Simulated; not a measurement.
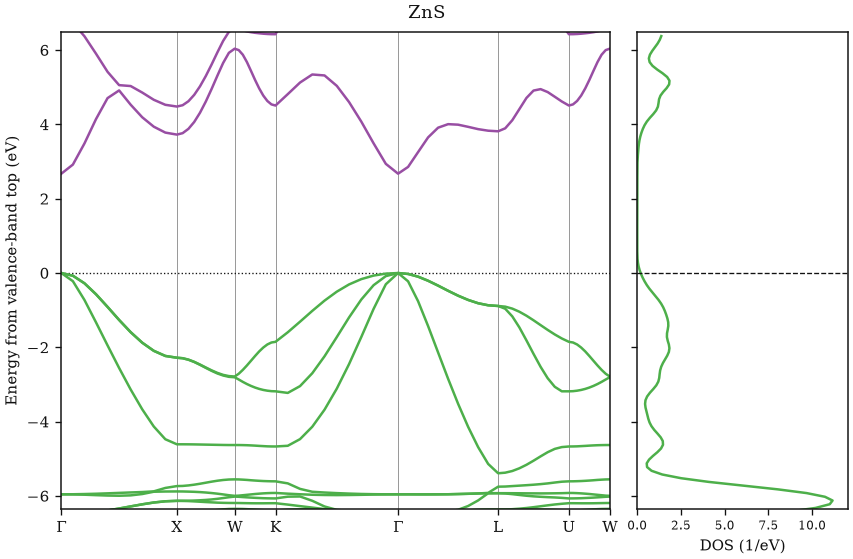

Band structure and density of states of zincblende ZnS, space group F-43m, 2 atoms in the primitive cell (cubic a = 5.404 Å). Level of theory: r2SCAN, all-electron LAPW, no spin polarisation, no spin-orbit coupling, 9×9×9 k mesh, Fermi-Dirac smearing of 0.05 eV. Energies are counted from the top of the valence band. The path runs straight from each named point to the next. The DOS curve is built from the levels of the k mesh with Gaussians 0.55 eV wide, which also blur the band edges; ripples of that width can come from the mesh.

A semiconductor. The gap along this path is 2.67 eV and direct: both edges lie at Γ. Three bands meet at the valence-band top at Γ: it is triply degenerate (spin aside). The top valence band spans 2.8 eV and the lowest conduction band 3.4 eV. The direct gaps are 6.01 eV at X, 6.36 eV at K and 2.67 eV at Γ.

LDA, GGA and most meta-GGA functionals understate gaps.

The r2SCAN band structure behind this (2 atoms in its input) needed 17 s on one thread of Arm Neoverse V2, with a peak memory of 0.31 GiB. The host was shared, and the program was a development build.
